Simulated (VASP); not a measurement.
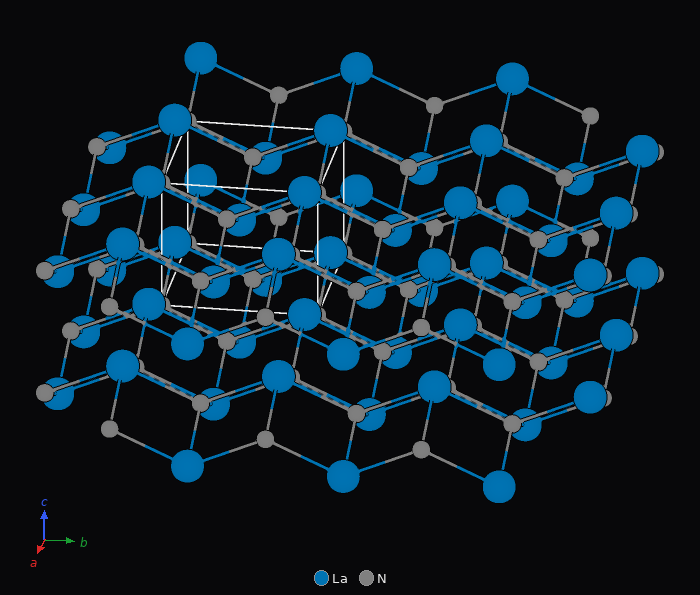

System LaN (space group P4/nmm, No. 129); source of the atomic positions: a cell listed in the Materials Project, as set up for an electronic-structure calculation.

Bonds are taken as La–N below 2.7 Å. Simplification: prune 0- and 1-connected atoms, fold 2-connected ones into links.

What kind of net remains, and which atoms are its nodes?

A uninodal 4-connected, two-periodic (layers) net: La and N are 4-connected nodes.

Does the net have a name?

It is the sql net, known from the square lattice.

How do the layers lie?

The layers lie parallel to (001).

Give the first ten terms of the coordination sequence (nodes one, two, three … edges away).

La and N: 4, 8, 12, 16, 20, 24, 28, 32, 36, 40.

The simplified net, drawn on the atoms' positions. Nodes are coloured by element. One layer is drawn. Short stubs are edges that leave the cut-out.

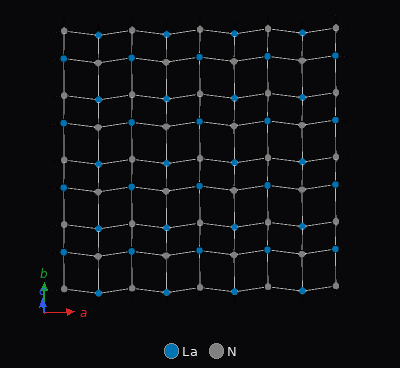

Time and hardware: the PBEsol single point behind this (4 atoms in its input) took 89 s of wall time on one MPI rank of Intel Xeon Platinum 8488C (Sapphire Rapids). Command: `mpirun -np 1 vasp_std > vasp.out`. The host was shared with other jobs.
